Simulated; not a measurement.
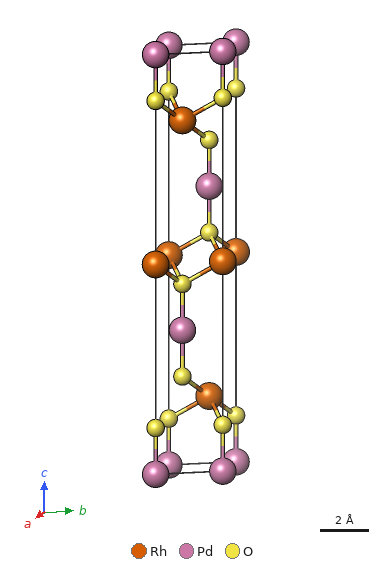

Shown here is a ball-and-stick view of the crystal, taken slightly off an axis. The lines enclose the conventional unit cell; boundary atoms appear with their images.

Unit-cell dimensions: a = 3.017 Å, b = 3.017 Å, c = 17.958 Å, α = 90.00°, β = 90.00°, γ = 120.00°.

Counted as bonded: O–Pd up to 2.50 Å, O–Rh up to 2.54 Å (cut-off distances).

Question: Count the atoms and give the formula.

Answer: PdRhO2. The cell holds 3 Pd, 3 Rh, 6 O, counting shared atoms by their share.

Question: Which Bravais lattice does it have?

Answer: Rhombohedral (trigonal R) lattice; the crystal system is trigonal.

Question: Describe the environment of the O atoms.

Answer: Three Rh and one Pd in a distorted tetrahedral arrangement (about 2.0 Å to Rh, 2.0 Å to Pd).

Question: What kind of network do the bonds form?

Answer: The bonds build a three-dimensional framework.

It goes back to a structure as deposited in the Crystallography Open Database, with elements exchanged, so it need not be a known form of the compound. A relaxation with DFT PBEsol, scalar-relativistic, plane waves, PAW gave the geometry drawn.

Time and hardware: the PBEsol cell relaxation behind this (4 atoms in its input) took 4.4 min (wall time) on one thread of Intel Xeon Platinum 8375C (Ice Lake), with a peak memory of 0.91 GiB. The command was `dft run input.yaml --threads 1 --pin off --max-ram 2560MiB --backend cpu --events-out ev --progress --plain --runs-dir out`. The host was shared, and the program was a development build.
